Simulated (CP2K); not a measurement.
## Energy of GaAs along an even scaling of the cell

System: GaAs (P6₃mc, 4 atoms in the cell).
Method: Kohn-Sham DFT of a periodic cell, PBE, GTH-PBE with UZH-TZVP basis, no spin polarisation (CP2K 2026.2).

The 6 runs differ only in the geometry, by an even scaling of the cell at fixed fractional positions. The structure derives from a Materials Project entry.

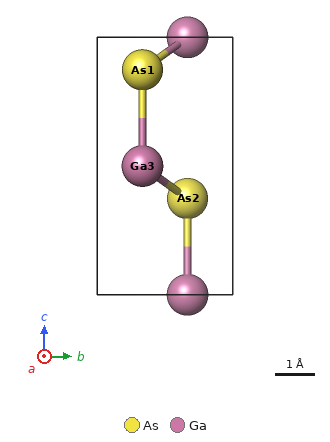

Figure 1. The structure of run 4 (ball-and-stick view of the cell of the calculation, along the a axis; atoms are numbered from 1 in the order of the input).

## Input of run 4
```
&GLOBAL
  PROJECT gaas_eos
  RUN_TYPE ENERGY_FORCE
  PRINT_LEVEL LOW
&END GLOBAL
&FORCE_EVAL
  METHOD QS
  STRESS_TENSOR ANALYTICAL
  &DFT
    BASIS_SET_FILE_NAME BASIS_MOLOPT_UZH
    POTENTIAL_FILE_NAME POTENTIAL_UZH
    WFN_RESTART_FILE_NAME previous-RESTART.kp
    &MGRID
      CUTOFF 450
      REL_CUTOFF 60
      NGRIDS 4
    &END MGRID
    &QS
      METHOD GPW
      EPS_DEFAULT 1.0E-10
    &END QS
    &KPOINTS
      SCHEME MONKHORST-PACK 8 8 4
      GAMMA_CENTERED T
      SYMMETRY T
      SYMMETRY_BACKEND SPGLIB
    &END KPOINTS
    &SCF
      SCF_GUESS RESTART
      EPS_SCF 1.0E-6
      MAX_SCF 100
      ADDED_MOS 14
      CHOLESKY OFF
      EPS_EIGVAL 1.0E-7
      &DIAGONALIZATION ON
        ALGORITHM STANDARD
      &END DIAGONALIZATION
      &MIXING ON
        METHOD BROYDEN_MIXING
        ALPHA 0.4
        BETA 1.5
        NBUFFER 8
      &END MIXING
      &SMEAR ON
        METHOD FERMI_DIRAC
        ELECTRONIC_TEMPERATURE [K] 580.226
      &END SMEAR
    &END SCF
    &XC
      &XC_FUNCTIONAL PBE
      &END XC_FUNCTIONAL
    &END XC
    &PRINT
      &KPOINTS ON
      &END KPOINTS
      &MULLIKEN ON
      &END MULLIKEN
      &MO ON
        ENERGIES T
        OCCUPATION_NUMBERS T
        &EACH
          QS_SCF 0
        &END EACH
        ADD_LAST NUMERIC
      &END MO
    &END PRINT
  &END DFT
  &SUBSYS
    &CELL
      ABC 4.0200388328 4.0200388328 6.6297270783
      ALPHA_BETA_GAMMA 90.0000000000 90.0000000000 120.0000000000
      PERIODIC XYZ
    &END CELL
    &COORD
      As  2.0100194166 1.1604852510 5.7944868791
      As  -0.0000000002 2.3209705024 2.4796233399
      Ga  2.0100194166 1.1604852510 3.3147581265
      Ga  -0.0000000002 2.3209705024 6.6296216656
    &END COORD
    &KIND As
      BASIS_SET TZVP-MOLOPT-PBE-GTH-q5
      POTENTIAL GTH-PBE-q5
    &END KIND
    &KIND Ga
      BASIS_SET TZVP-MOLOPT-PBE-GTH-q13
      POTENTIAL GTH-PBE-q13
    &END KIND
    &PRINT
      &ATOMIC_COORDINATES ON
      &END ATOMIC_COORDINATES
      &CELL ON
      &END CELL
    &END PRINT
  &END SUBSYS
  &PRINT
    &FORCES ON
    &END FORCES
    &STRESS_TENSOR ON
    &END STRESS_TENSOR
  &END PRINT
&END FORCE_EVAL
```

Command:
```bash
OMP_NUM_THREADS=2 cp2k.psmp -i gaas_eos.inp -o gaas_eos.out
```

Lattice vectors (Å) and fractional positions of run 4:
```
   4.020039    0.000000    0.000000
  -2.010019    3.481456    0.000000
   0.000000    0.000000    6.629727
As  0.666667  0.333333  0.874016
As  0.333333  0.666667  0.374016
Ga  0.666667  0.333333  0.499984
Ga  0.333333  0.666667  0.999984
```

Run 5 has the same physical settings and fractional positions; its lattice vectors (Å) are:
```
   4.046144    0.000000    0.000000
  -2.023072    3.504063    0.000000
   0.000000    0.000000    6.672778
```

## Results, with one run withheld

| run | volume per atom (Å³) | free energy per atom, from the lowest run given (meV) | pressure (GPa) | gap on the mesh (eV) |
| --- | --- | --- | --- | --- |
| 1 | 21.377 | 63.44 | 8.78 | 0.83 |
| 2 | 21.832 | 41.37 | 6.81 | 0.73 |
| 3 | 22.287 | 24.58 | 5.05 | 0.57 |
| 4 | 23.197 | 4.74 | 2.06 | 0.28 |
| 5 | 23.652 | ? | ? | ? |
| 6 | 24.106 | 0.00 | −0.29 | 0.00 |

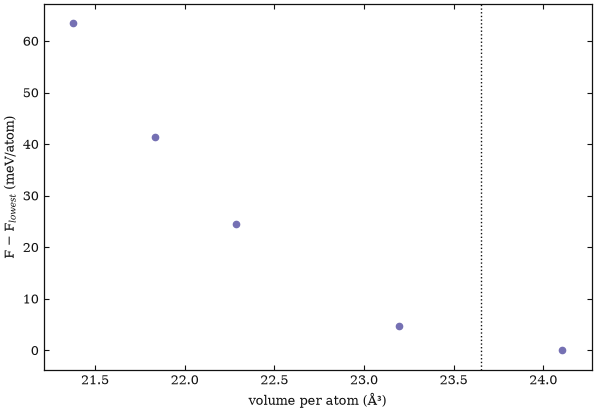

Figure 2. Free energy per atom of the runs given; the dotted line marks run 5.

Estimate the energy of run 5 from the others.

A cubic polynomial in V^(−2/3) (the Birch–Murnaghan form), fitted to the 5 runs given, misses them by at most 0.01 meV per atom. With x = V^(−2/3) − 0.12538 Å⁻², it reads F = 17.746 + 7057.8 x + 7.1077e+05 x² + 2.7206e+06 x³ (meV per atom). At run 5 it gives 0.69 meV per atom, and the run itself gives 0.71. The slope of the fit gives a pressure −dF/dV of 0.81 GPa there, and the run prints 0.81 GPa. The fit has its minimum at 23.977 Å³ per atom, where V d²F/dV² gives 57.5 GPa. Cell shape and fractional positions are held, so this is the stiffness under even scaling; the relaxed bulk modulus wasn't computed. The gap on the mesh goes, without turning, from 0.83 eV in run 1 to 0.00 eV in run 6; run 5 has 0.14 eV. These are gaps of this functional on this mesh, which can miss the band edges; they aren't the measured gap.

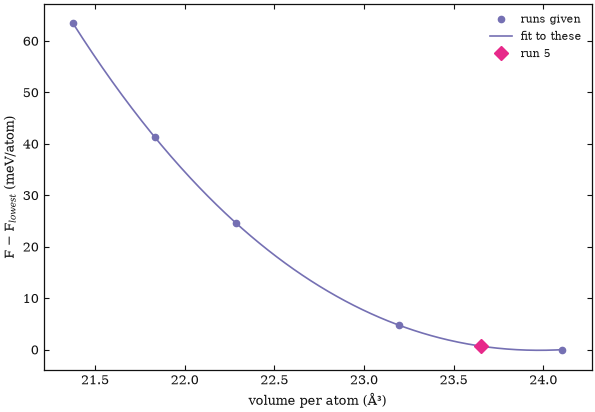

Figure 3. The fit and the withheld run.

## Some lines of the output (run 5)
```
[...]
 CELL| Volume [angstrom^3]:                                            94.606276
 CELL_REF| Volume [angstrom^3]:                                        94.606276
                        Smear method:                                FERMI_DIRAC
  Step     Update method      Time    Convergence         Total energy    Change
  Fermi energy:                                                 0.14870555783846
  Total energy:                                              -161.86411822559580
  Total energy (extrapolated to T->0):                       -161.86410721613049
 MO| E(Fermi):            0.148706 a.u.          4.046484 eV
 MO| Band gap:            0.174191 a.u.          4.739985 eV
 MO| Band gap:            0.184126 a.u.          5.010324 eV
 MO| Band gap:            0.134137 a.u.          3.650044 eV
 MO| Band gap:            0.122195 a.u.          3.325091 eV
 MO| Band gap:            0.160415 a.u.          4.365120 eV
 MO| Band gap:            0.178935 a.u.          4.869058 eV
```

Time and hardware: 6 timed runs behind this (PBE single point; inputs of 4 atoms) took 54 to 63 s of wall time each (median 57 s), on 2 threads of Arm Neoverse N1. The hosts were shared, so the times are rough.
